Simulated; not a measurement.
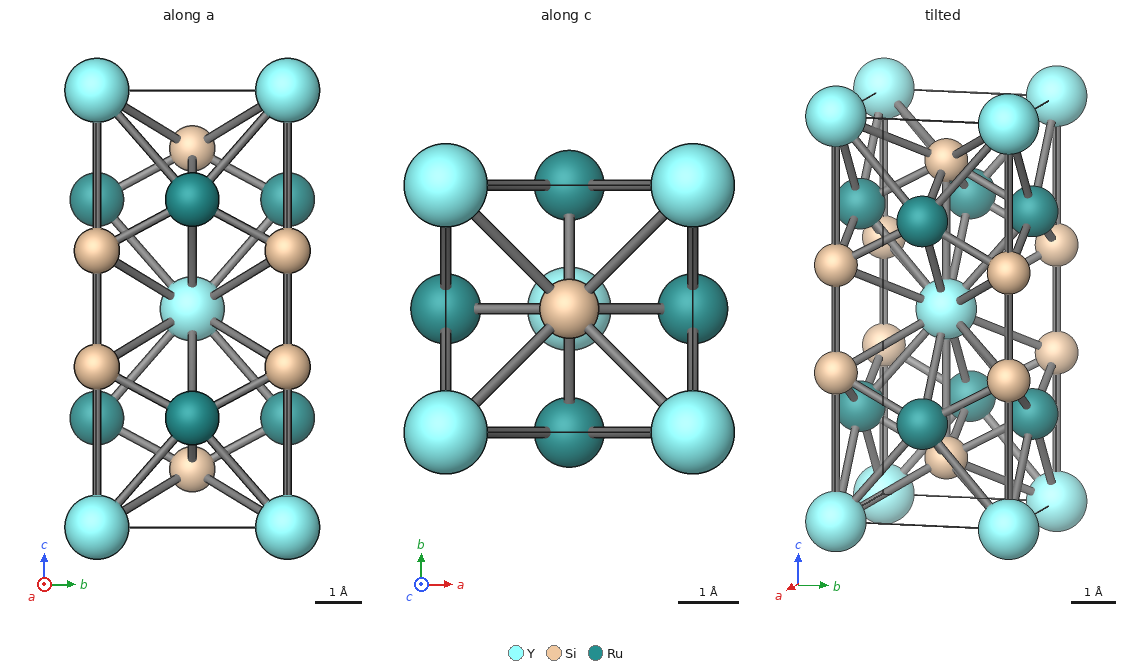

Figure: ball-and-stick view along the a axis, along the c axis and slightly off an axis. The lines enclose the conventional unit cell; boundary atoms appear with their images.

The lattice constants are a = 4.16 Å, b = 4.16 Å, c = 9.54 Å, α = 90.00°, β = 90.00°, γ = 90.00°.

The bonds drawn are Ru–Si up to 2.98 Å, Ru–Y up to 3.64 Å, Si–Si up to 2.58 Å, Si–Y up to 3.91 Å (cut-off distances).

What composition does the cell have?

Answer. YSi₂Ru₂. The cell holds 2 Y, 4 Si, 4 Ru, counting shared atoms by their share.

To which lattice type does it belong?

Answer. Body-centred tetragonal.

What space-group symmetry does the structure have?

Answer. I4/mmm (No. 139), with Y on 2a, Si on 4e and Ru on 4d.

To which structure type does it belong?

Answer. ThCr₂Si₂ type.

The structure comes from a structure as deposited in the Crystallography Open Database. The geometry comes from a coarse first relaxation with the program, DFT r2SCAN, scalar-relativistic, plane waves, PAW.

A run of the r2SCAN cell relaxation behind this (5 atoms in its input) took 60 s (wall time) on one thread of Arm Neoverse V1, with a peak memory of 0.85 GiB. The host was shared, and the program was a development build.
